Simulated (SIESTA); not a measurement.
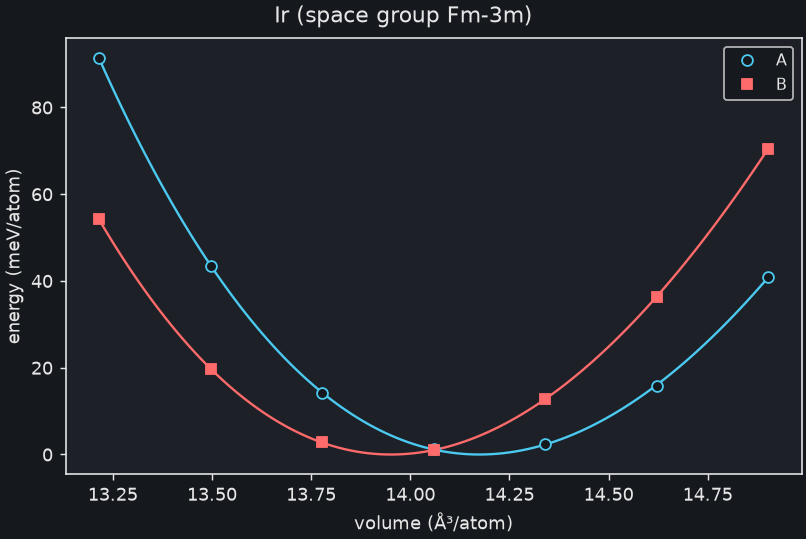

The figure shows the energy against volume, with one curve for each functional, for Ir (space group Fm-3m). The labels are replaced by letters. In alphabetical order the cases are: LDA; PBEsol.

Method: DFT in numerical atomic orbitals with pseudopotentials, no spin polarisation; energies at scaled volumes of the given cell, shape and fractions fixed, counted from the fit's minimum, third-order Birch-Murnaghan fit (SIESTA 5.4.2). All runs: no spin polarisation.

```json
{"setting": "k mesh", "value": "12×12×12"}
{"setting": "occupations", "value": "Fermi–Dirac"}
{"setting": "smearing width", "value": "0.05 eV"}
{"setting": "potentials", "value": "PseudoDojo 0.4 standard, converted to PSML, two zetas on semicore shells"}
```

**Which letter stands for which functional?**

A: PBEsol; B: LDA.

Keep in mind: mulliken charges mean little with such far-reaching orbitals; potentials made for another functional (PBEsol); short basis over semicore shells; valence orbitals made in semicore potential.

Wall times: LDA single point (7 runs), 18 to 25 s each; PBEsol single point (7 runs), 23 to 26 s each; LDA equation of state, 2.5 min; PBEsol equation of state, 2.9 min. They ran on one thread of Intel Xeon 6975P-C (Granite Rapids). Each time covers all that its run computed. The hosts were shared with other jobs, which can slow a run.
